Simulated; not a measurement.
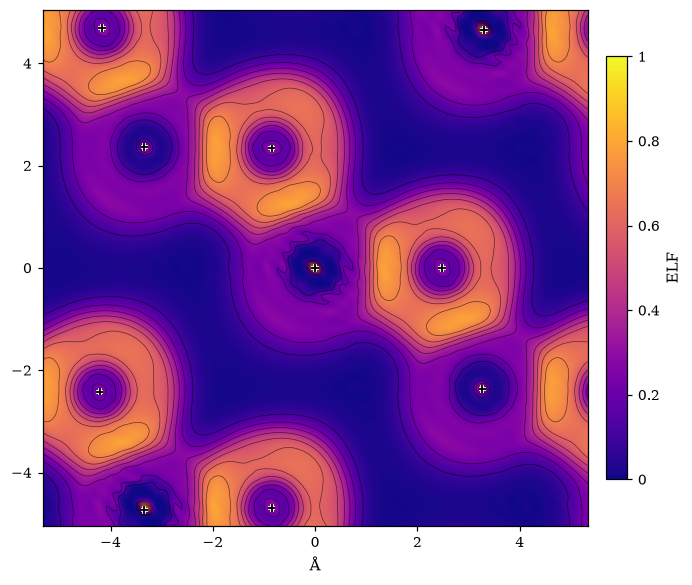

The electron localisation function on a plane through atoms (crosses mark nuclei in the plane).

Method: DFT PBE, scalar-relativistic, plane waves, PAW.

Candidates:
A. Si, a = 5.47 Å, b = 5.47 Å, c = 5.47 Å, α = 90.00°, β = 90.00°, γ = 90.00°. Space group Fd-3m.
B. Ga₁₅As₁₇ (cell with a defect), a = 9.95 Å, b = 9.95 Å, c = 9.95 Å, α = 109.47°, β = 109.47°, γ = 109.47°. 
C. Cu₂₀S (slab), a = 5.13 Å, b = 5.13 Å, c = 26.26 Å, α = 90.00°, β = 90.00°, γ = 90.00°. Computed without spin polarisation.

Q: Which system is this?

A: Candidate B: Ga₁₅As₁₇ on the (010) plane of the calculation cell, which holds Ga and As. Ga–As (2.48 Å): the ELF peaks at about 0.80 between the atoms: localised, covalent bonding.

Timing: 3 timed runs behind this (inputs of 2 to 32 atoms) took 1.9 s to 10 min of wall time each, on 2 to 8 threads of various AMD EPYC, Arm Neoverse and Intel Xeon processors. The hosts were shared with other jobs. The program was a development build.
